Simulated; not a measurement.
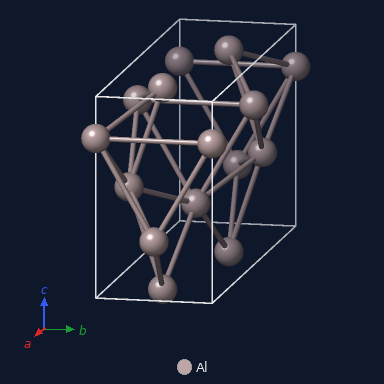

Structure drawing (ball-and-stick), viewed slightly off an axis. The parallelepiped is the conventional unit cell.

Cell dimensions are a = 9.27 Å, b = 2.85 Å, c = 4.94 Å, α = 90.00°, β = 90.00°, γ = 90.00°.

### How many atoms count towards one cell?

8 (aluminium), counting shared atoms by their share.

### State the lattice type.

Body-centred orthorhombic.

### State the space group and its number.

Ima2 (No. 46), with Al on 4a and Al on 4b.

It derives from a structure listed in the Materials Project. The cell was then strained or its atoms displaced on purpose. It was the input of a calculation with the program.

At this level of theory the run's own cell isn't at rest (force components up to 0.8 eV/Å), so its distances can differ from those at equilibrium, the more so the softer the solid.

Time and hardware: the PBEsol single point behind this (4 atoms in its input) took 94 s (wall time) on 2 threads of AMD EPYC (Zen 3), with a peak memory of 1.5 GiB. The host was shared, so the time is rough. The program was a development build.
